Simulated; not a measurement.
**Ga$_{15}$PbO$_{24}$ (cell charge +1, with a compensating background) (cell with a defect): density, localisation and related maps**

Input

```
crystal:
  lattice:
    - [4.7582719443, -1.5236598588, 5.647788817]
    - [6.1387134722, 4.5709795765, 0.0036360899]
    - [-1.3804415279, 6.0946394354, 5.6441527271]
  atoms:
    - { symbol: Pb, position: [0.8663707921, 0.8264587952, 0.8472157374] }
    - { symbol: Ga, position: [0.1043814682, 0.5818050169, 0.577789823] }
    - { symbol: Ga, position: [0.5899685649, 0.0882746091, 0.09204408] }
    - { symbol: Ga, position: [0.346459189, 0.3364330983, 0.3355549063] }
    - { symbol: Ga, position: [0.8988626793, 0.4148693858, 0.4131446886] }
    - { symbol: Ga, position: [0.1495677904, 0.1700603307, 0.1629222115] }
    - { symbol: Ga, position: [0.65252875, 0.6655645722, 0.6591101486] }
    - { symbol: Ga, position: [0.3954287327, 0.9158821672, 0.9136465895] }
    - { symbol: Ga, position: [0.0363623431, 0.7871302645, 0.1787237081] }
    - { symbol: Ga, position: [0.2976018873, 0.5269797413, 0.9190127109] }
    - { symbol: Ga, position: [0.7821875104, 0.0359216766, 0.4173787351] }
    - { symbol: Ga, position: [0.5305620331, 0.2861466368, 0.6685093369] }
    - { symbol: Ga, position: [0.7097150426, 0.4584337888, 0.0842607336] }
    - { symbol: Ga, position: [0.9703390406, 0.2324624312, 0.8277582068] }
    - { symbol: Ga, position: [0.4659454334, 0.7168100378, 0.3283745321] }
    - { symbol: Ga, position: [0.2314562201, 0.9735833466, 0.5685862128] }
    - { symbol: O, position: [1.0182636934, 0.0356188733, 0.7267336414] }
    - { symbol: O, position: [0.253163766, 0.7588760113, 0.4969109514] }
    - { symbol: O, position: [0.7536483226, 0.2515968939, 0.9948487479] }
    - { symbol: O, position: [0.4923706961, 0.5115372476, 0.2431552243] }
    - { symbol: O, position: [0.7484411629, 0.2397273681, 0.5067947871] }
    - { symbol: O, position: [0.0028191323, 0.9962490293, 0.2591367394] }
    - { symbol: O, position: [0.5067676847, 0.4910535431, 0.7519384251] }
    - { symbol: O, position: [0.2312595984, 0.7493979896, -0.0040461387] }
    - { symbol: O, position: [0.0918119085, 0.5629704222, 0.3474979927] }
    - { symbol: O, position: [0.3404986547, 0.3162808552, 0.1009637115] }
    - { symbol: O, position: [0.8449959558, 0.806683495, 0.581921999] }
    - { symbol: O, position: [0.5688100785, 0.0784741344, 0.8569341753] }
    - { symbol: O, position: [0.6391706223, 0.6749732791, 0.9065661567] }
    - { symbol: O, position: [0.9094613555, 0.4410011533, 0.6467136728] }
    - { symbol: O, position: [0.4060662537, 0.9348315665, 0.1526549323] }
    - { symbol: O, position: [0.1602658715, 0.1905201649, 0.3938982096] }
    - { symbol: O, position: [0.4384390759, 0.905204642, 0.6770853251] }
    - { symbol: O, position: [0.6763820262, 0.6455870878, 0.4314486976] }
    - { symbol: O, position: [0.1777294539, 0.1485472414, 0.9370434566] }
    - { symbol: O, position: [0.9246153354, 0.4062687165, 0.1787852048] }
    - { symbol: O, position: [0.3213045931, 0.3431464636, 0.5664167155] }
    - { symbol: O, position: [0.565104667, 0.100785073, 0.3230999111] }
    - { symbol: O, position: [0.0989801166, 0.5487458738, 0.8162714071] }
    - { symbol: O, position: [0.8018924979, 0.8451069762, 0.1131936932] }
  host:
    lattice:
      - [6.1387134722, -1.5236598588, 0.0036360899]
      - [6.1387134722, 1.5236598588, 0.0036360899]
      - [-1.3804415279, 0.0, 5.6441527271]
    atoms:
      - { symbol: Ga, position: [0.3412681319, 0.3412681319, 0.6854239428] }
      - { symbol: Ga, position: [0.6587318681, 0.6587318681, 0.3145760572] }
      - { symbol: Ga, position: [0.9094817728, 0.9094817728, 0.2046052827] }
      - { symbol: Ga, position: [0.0905182272, 0.0905182272, 0.7953947173] }
      - { symbol: O, position: [0.5037661253, 0.5037661253, 0.7440673777] }
      - { symbol: O, position: [0.4962338747, 0.4962338747, 0.2559326223] }
      - { symbol: O, position: [0.8267789418, 0.8267789418, 0.4372302546] }
      - { symbol: O, position: [0.1732210582, 0.1732210582, 0.5627697454] }
      - { symbol: O, position: [0.1652737577, 0.1652737577, 0.10958921] }
      - { symbol: O, position: [0.8347262423, 0.8347262423, 0.89041079] }
total_charge: 1
basis:
  ecutwfc: 420
  xc_grid: 2
kpoints:
  mp_grid: { grid: [2, 2, 2], shift: [0.5, 0.5, 0.5] }
hamiltonian:
  xc: pbesol
scf:
  occupations: { method: gaussian, width: 0.02 }
output:
  forces: true
  stress: false
  eigenvalues: true
  charged_corrections:
    defect_position: [0.84866307, 0.83387319, 0.83676087]
    epsilon:
      - [11.0639, 0.0, -0.7599]
      - [0.0, 10.9229, 0.0]
      - [-0.7599, 0.0, 13.5993]
  write_density: true
  write_potential: true
  elf: true
  volumetric_format: npy
relax:
  adjacent_minimum: "off"
  f_tol: 0.03
  max_steps: 40
```

Command:

```sh
dft run input.yaml --threads 8 --pin off --max-ram 16384MiB --backend cpu --events-out ev --progress --plain --runs-dir out
```

The fields are those of the run's last geometry, not of the input's.

These are results of DFT PBEsol, scalar-relativistic, plane waves, PAW, not measurements.

The density is the valence pseudo-density of a PAW calculation; it isn't the true density close to the nuclei.

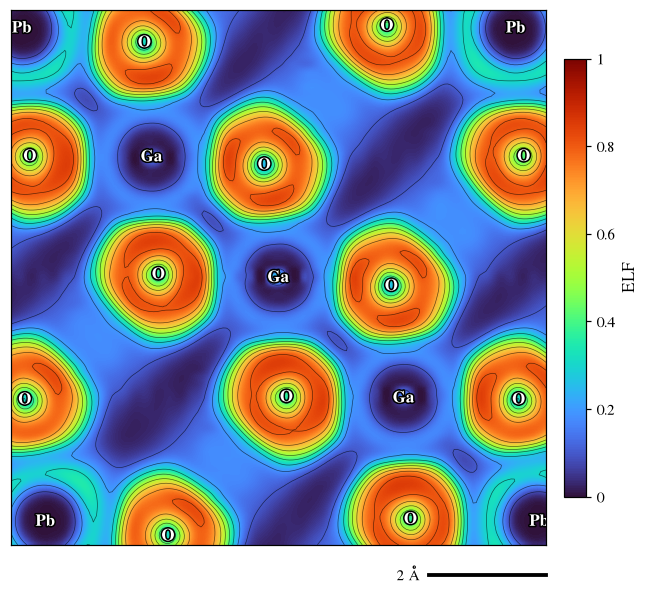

Figure 1. Electron localisation function on the (110) plane of the calculation cell.

**Read the bonding off the picture.**

Atoms in the plane: Pb, Ga and O.
Atoms just off the plane (Ga, 0.8 Å away) can leave unmarked features too.
Pb–O (2.11 Å): the ELF peaks at about 0.80 in the valence shell of O, 0.6 Å from its nucleus, and drops to about 0.25 between the two atoms.
Ga–O (1.92 Å): the ELF peaks at about 0.85 in the valence shell of O, 0.6 Å from its nucleus, and is about 0.35 at the midpoint.
Ga–O (1.96 Å): the ELF peaks at about 0.85 in the valence shell of O, 0.6 Å from its nucleus, and is about 0.30 at the midpoint.

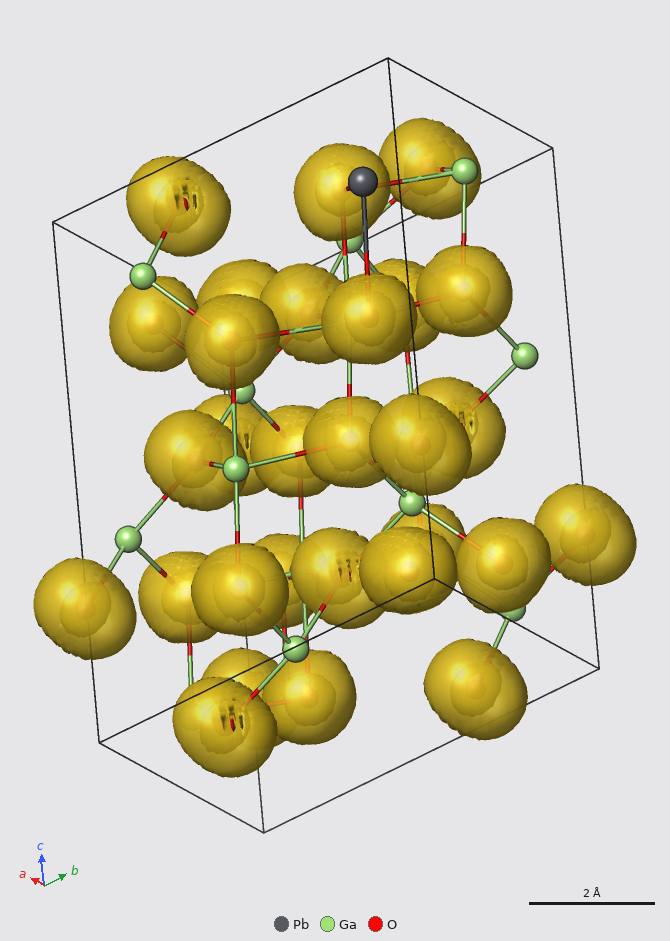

Figure 2. Isosurface of the electron localisation function at 0.75 (yellow), seen at an oblique angle. Only the valence region is drawn (cores and ρ < 0.01 e/Å³ removed). Sticks mark near contacts.

**Describe the localisation domains.**

At this value the surface marks out 24 regions wrapped around O (the valence shell of each), counted in one cell of 40 atoms. Any copies at cell faces, edges or corners count once.


Ga–O (1.82 Å): the ELF peaks at about 0.80 in the valence shell of O, 0.6 Å from its nucleus, and is about 0.40 at the midpoint. Pb–O (2.10 Å): the ELF peaks at about 0.80 in the valence shell of O, 0.6 Å from its nucleus, and drops to about 0.25 between the two atoms.

**Does the calculation give a band gap?**

It is gapped, with a Kohn–Sham gap of 2.5 eV on the k-point mesh, an upper bound to the gap of this method.

The PBEsol relaxation behind this (40 atoms in its input) needed 52 s on 8 threads of Arm Neoverse V2, with a peak memory of 2.1 GiB. The machine was shared, so the time is rough. The program was a development build.
